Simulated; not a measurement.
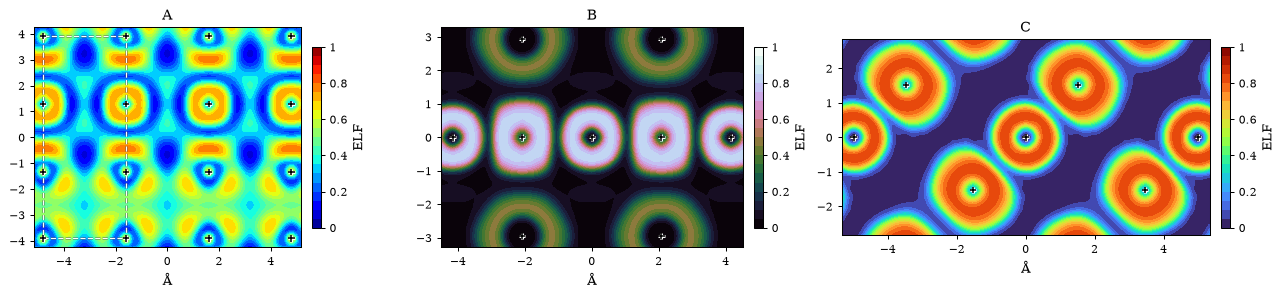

The electron localisation function of 3 systems, each on a plane through atoms (crosses mark nuclei in the plane).

All numbers below come from DFT r2SCAN, scalar-relativistic, plane waves, PAW.

System 1: Si2Mo, the (010) plane of the conventional cell. Space group I4/mmm; computed without spin polarisation.

```
Si Mo
1.0
     3.20175    0.00000    0.00000
     0.00000    3.20175    0.00000
     0.00000    0.00000    7.81867
Si Mo
4 2
Direct
  0.00000 0.00000 0.33529
  0.50000 0.50000 0.83529
  0.00000 0.00000 0.66471
  0.50000 0.50000 0.16471
  0.00000 0.00000 0.00000
  0.50000 0.50000 0.50000
```

System 2: ZrPbO3, the (101) plane of the conventional cell. Space group Pm-3m; a cell that goes back to a database of computed crystals (as listed there, or changed since), not necessarily the ambient phase.

```
CELL_PARAMETERS angstrom
4.15955 0.00000 0.00000
0.00000 4.15955 0.00000
0.00000 0.00000 4.15955
ATOMIC_POSITIONS crystal
Zr 0.00000 0.00000 0.00000
Pb 0.50000 0.50000 0.50000
O 0.50000 0.00000 0.00000
O 0.00000 0.00000 0.50000
O 0.00000 0.50000 0.00000
```

System 3: ZrO2, the (001) plane of the conventional cell. Space group P4₂/mnm; a structure from a database of computed crystals, not necessarily the ambient phase; changed on purpose from its base cell (strain +0.025 along x and y, -0.050 along z, atoms carried along); not relaxed (largest force 0.3 eV/Å); computed pressure about 5 GPa in this cell.

```xyz
6
Lattice="4.9893 0.0000 0.0000 0.0000 4.9893 0.0000 0.0000 0.0000 3.0942" Properties=species:S:1:pos:R:3 pbc="T T T"
Zr    0.0000    0.0000    0.0000
Zr    2.4947    2.4947    1.5471
O     3.4638    1.5255    0.0000
O     0.9691    0.9691    1.5471
O     4.0202    4.0202    1.5471
O     1.5255    3.4638    0.0000
```

Which map belongs to which system?

Panel A is system 1, Si2Mo: the plane holds Si and Mo. Si–Mo (2.62 Å): the ELF peaks at about 0.80 in the valence shell of Si, 0.9 Å from its nucleus, and is about 0.40 at the midpoint. Panel B is system 2, ZrPbO3: the plane holds Zr, Pb and O. Zr–O (2.08 Å): the ELF peaks at about 0.85 in the valence shell of O, 0.6 Å from its nucleus, and drops to about 0.20 between the two atoms (no localised pair shows between them). Panel C is system 3, ZrO2: the plane holds Zr and O. Zr–O (2.16 Å): the ELF peaks at about 0.85 in the valence shell of O, 0.6 Å from its nucleus, and drops to about 0.15 between the two atoms (no localised pair shows between them).

Wall times: r2SCAN single point (6 atoms), 9 s on 2 threads; r2SCAN cell relaxation (2 runs, 3 to 5 atoms), 28 s to 2.5 min each on one thread. They ran on Arm Neoverse V2 or Intel Xeon Platinum 8488C (Sapphire Rapids). Launch command of the longest: `dft run input.yaml --threads 1 --pin off --max-ram 2560MiB --backend cpu --events-out ev --progress --plain --runs-dir out`. The times give a sense of scale, and aren't a controlled comparison. The hosts were shared with other jobs. The program was a development build.
